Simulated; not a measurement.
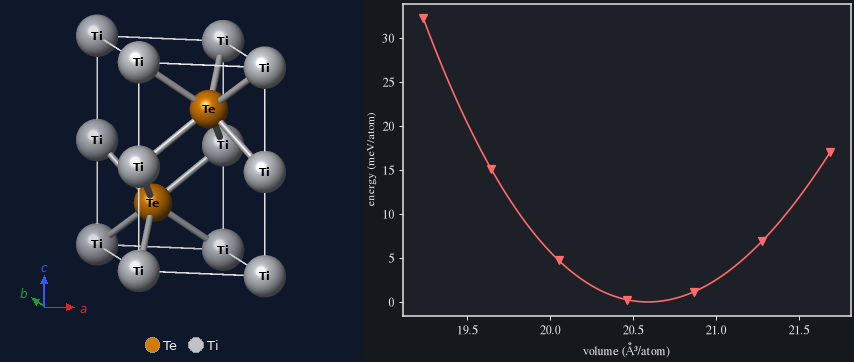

Energy against volume for TiTe, space group P6_3/mmc (No. 194). The conventional cell is drawn beside the plot.

A third-order Birch–Murnaghan fit gives V0 = 20.59 Å³/atom, B0 = 102 GPa and B′ = 4.4. The energy is 32.30 meV/atom at volume 19.24 Å³/atom and 17.02 meV/atom at 21.69 Å³/atom; the lowest computed point is at volume 20.46 Å³/atom (0.26 meV/atom), and no other minimum shows.

Method: plane-wave DFT, no spin polarisation; energies at scaled volumes of the given cell, shape and fractions fixed, counted from the fit's minimum, third-order Birch-Murnaghan fit. Level: LDA.

k mesh 8×8×4; occupations Fermi–Dirac; smearing width 0.05 eV; potentials built-in PAW; wave cutoff 420 eV; density cutoff 1680 eV.

Cell as given: a = 3.842 Å, b = 3.842 Å, c = 6.403 Å, α = 90.00°, β = 90.00°, γ = 120.00°; 4 atoms.

Limits of the calculation: the atomic fractions, and in a volume scan the shape, are frozen while scaling, which makes layered, chain and framework solids too stiff.

Time and hardware: the LDA equation of state behind this (4 atoms in its input) took 36 s (wall time) on 2 threads of Intel Xeon at 2.5 GHz (Skylake/Cascade Lake). The host was shared, and the program was a development build.
